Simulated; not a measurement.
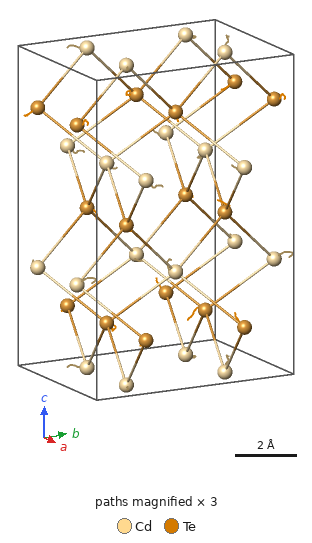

First-principles dynamics of a 24-atom cell of CdTe (set up in P6_422), 132 fs long. It starts from the last geometry of an earlier run, with fresh velocities. Lines trace each atom's path, in the colour of its element; spheres stand at the starting positions. The excursions are magnified 3 times. Seen slightly off an axis in the simulation cell.

The calculation used DFT PBE, scalar-relativistic, plane waves, PAW. Run with plane-wave cutoff 420 eV; k-point mesh 3 × 3 × 2; Fermi-Dirac smearing 0.05 eV; volume 1.03 times that of the reference cell; Langevin thermostat (NVT); set temperature 300 K; time step 3 fs; friction 0.02 per fs.

The input:
```yaml
crystal:
  lattice:
    - [4.663684821, -8.0777390604, 0.0]
    - [-9.327369642, -1.0e-10, 0.0]
    - [0.0, 0.0, -10.5850054759]
  atoms:
    - { symbol: Cd, position: [0.2500208107, 0.5, 0.3333333333] }
    - { symbol: Cd, position: [0.7500208107, 0.5, 0.3333333333] }
    - { symbol: Cd, position: [0.2500208107, 1.0, 0.3333333333] }
    - { symbol: Cd, position: [0.7500208107, 1.0, 0.3333333333] }
    - { symbol: Cd, position: [0.2499791893, 0.2499791893, 0.0] }
    - { symbol: Cd, position: [0.7499791893, 0.2499791893, 0.0] }
    - { symbol: Cd, position: [0.2499791893, 0.7499791893, 0.0] }
    - { symbol: Cd, position: [0.7499791893, 0.7499791893, 0.0] }
    - { symbol: Cd, position: [0.5, 0.2500208107, 0.6666666667] }
    - { symbol: Cd, position: [1.0, 0.2500208107, 0.6666666667] }
    - { symbol: Cd, position: [0.5, 0.7500208107, 0.6666666667] }
    - { symbol: Cd, position: [1.0, 0.7500208107, 0.6666666667] }
    - { symbol: Te, position: [0.2500028066, 0.5, 0.8333333333] }
    - { symbol: Te, position: [0.7500028066, 0.5, 0.8333333333] }
    - { symbol: Te, position: [0.2500028066, 1.0, 0.8333333333] }
    - { symbol: Te, position: [0.7500028066, 1.0, 0.8333333333] }
    - { symbol: Te, position: [0.2499971934, 0.2499971934, 0.5] }
    - { symbol: Te, position: [0.7499971934, 0.2499971934, 0.5] }
    - { symbol: Te, position: [0.2499971934, 0.7499971934, 0.5] }
    - { symbol: Te, position: [0.7499971934, 0.7499971934, 0.5] }
    - { symbol: Te, position: [0.0, 0.2500028066, 0.1666666667] }
    - { symbol: Te, position: [0.5, 0.2500028066, 0.1666666667] }
    - { symbol: Te, position: [0.0, 0.7500028066, 0.1666666667] }
    - { symbol: Te, position: [0.5, 0.7500028066, 0.1666666667] }
basis:
  ecutwfc: 420
kpoints:
  mp_grid: { grid: [3, 3, 2], shift: [0.0, 0.0, 0.5] }
hamiltonian:
  xc: pbe
scf:
  occupations: { method: fermi_dirac, width: 0.05 }
  lower_state_search: "off"
  convergence: { dr2_threshold: 1.0e-07 }
output:
  forces: true
  stress: true
md:
  timestep: 3.0
  n_steps: 44
  ensemble: nvt_langevin
  temperature: 300.0
  initial_velocities: maxwell_boltzmann
  seed: 92454
  friction: 0.02
```

Run as
```bash
dft run input.yaml --threads 4 --pin off --max-ram 9216MiB --backend cpu --events-out ev --progress --plain --runs-dir out
```

What do the traces tell about the motion?

Answer. In the second half of the run the atoms are, in the root-mean-square, this far from where they began (common drift taken out): Cd 0.14 Å, Te 0.13 Å. The run lasts only 132 fs, too short to tell vibration from diffusion. Over the second half the temperature averages 240 K (spread ±32 K). The potential energy in the second half lies on average 31.8 meV per atom above the first frame. The mean pressure there is −0.5 GPa.

The PBE dynamics run behind this (24 atoms in its input) took 28 min (wall time) on 4 threads of AMD EPYC 7R43 (Zen 3), with a peak memory of 5 GiB. The host was shared, and the program was a development build.
